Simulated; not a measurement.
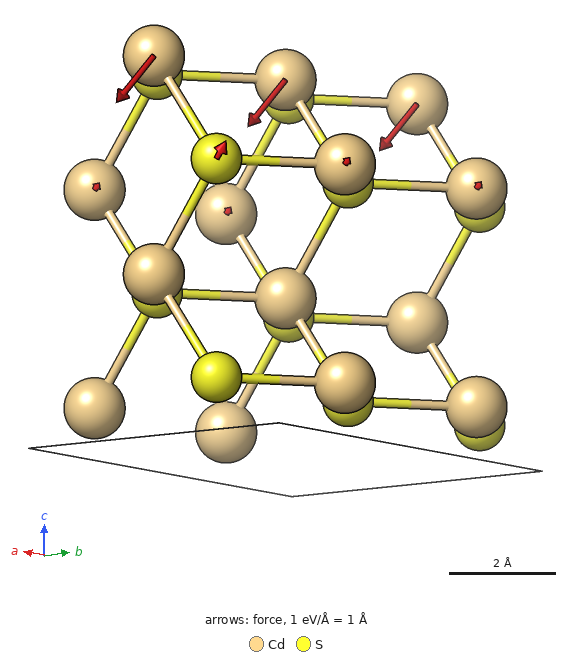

Starting geometry of a slab of composition CdS (cut from the F-43m phase) with the computed forces as red arrows. A ball-and-stick model of the cell of the calculation, outlined in the plane, without the vacuum (origin shifted), seen from a free direction.

Case: clean slab, lower planes held. The slab is the (1 1 0) face of CdS. 8 atoms are held fixed.

Level of theory: DFT PBE, scalar-relativistic, plane waves, PAW.

Input file:
```yaml
crystal:
  lattice:
    - [8.3809955924, 0.0, 0.0]
    - [0.0, 5.9262588165, 0.0]
    - [0.0, 0.0, 22.2857466943]
  atoms:
    - { symbol: Cd, position: [0.25, 0.5, 0.3589738369] }
    - { symbol: Cd, position: [0.75, 0.5, 0.3589738369] }
    - { symbol: S, position: [0.5, 0.25, 0.3589738369] }
    - { symbol: S, position: [0.0, 0.25, 0.3589738369] }
    - { symbol: Cd, position: [0.5, 0.0, 0.452991279] }
    - { symbol: Cd, position: [0.0, 0.0, 0.452991279] }
    - { symbol: S, position: [0.75, 0.75, 0.452991279] }
    - { symbol: S, position: [0.25, 0.75, 0.452991279] }
    - { symbol: Cd, position: [0.75, 0.5, 0.547008721] }
    - { symbol: Cd, position: [0.25, 0.5, 0.547008721] }
    - { symbol: S, position: [0.0, 0.25, 0.547008721] }
    - { symbol: S, position: [0.5, 0.25, 0.547008721] }
    - { symbol: Cd, position: [0.0, 0.0, 0.6410261631] }
    - { symbol: Cd, position: [0.5, 0.0, 0.6410261631] }
    - { symbol: S, position: [0.25, 0.75, 0.6410261631] }
    - { symbol: S, position: [0.75, 0.75, 0.6410261631] }
basis:
  ecutwfc: 420
kpoints:
  mp_grid: { grid: [2, 3, 1] }
hamiltonian:
  xc: pbe
scf:
  occupations: { method: gaussian, width: 0.05 }
output:
  forces: true
  eigenvalues: true
  write_density: true
  write_potential: true
  elf: true
  volumetric_format: npy
relax:
  adjacent_minimum: "off"
  f_tol: 0.03
  max_steps: 70
  constraints: [{ sites: [0, 1, 2, 3, 4, 5, 6, 7] }]
efield:
  axis: 3
  dipole_correction: true
  ramp_width: 0.04
```

Run as
```bash
dft run input.yaml --threads 4 --pin off --max-ram 12288MiB --backend cpu --events-out ev --progress --plain --runs-dir out
```

**What follows when this structure is relaxed?**

It isn't relaxed: the largest force vector, on Cd atoms, is 1.24 eV/Å. The final displacements follow the starting forces only in part (cosine between the two patterns 0.81). Over 3 accepted moves (4 points after the start) the energy falls by 0.715 eV per cell of the calculation. Largest force component left free by the constraints: 0.91 eV/Å at the start, 0.03 eV/Å at the end. 1 step only repeated the SCF at the same geometry. The largest moves, 0.57 Å, are those of Cd13 and Cd14. Cd13 goes at 41° to the normal (−c side). Largest moves by element: Cd 0.57 Å, S 0.16 Å. The lattice vectors keep their values. Near-neighbour distances that change, for instance: Cd13–S15 2.566 → 2.482 Å, S7–Cd9 2.566 → 2.630 Å, S11–Cd13 2.566 → 2.505 Å, Cd10–S15 2.566 → 2.540 Å. Among the angles between lasting bonds that change: Cd10–S15–Cd13 109.5° → 94.1°, Cd5–S12–Cd14 109.5° → 96.0°, S11–Cd13–S15 109.5° → 120.9°.

Timing: a run of the PBE relaxation behind this (16 atoms in its input) needed 24 s on 4 threads of AMD EPYC 9R45 (Zen 5), with a peak memory of 2.3 GiB. The host was shared, so the time is rough. The program was a development build.
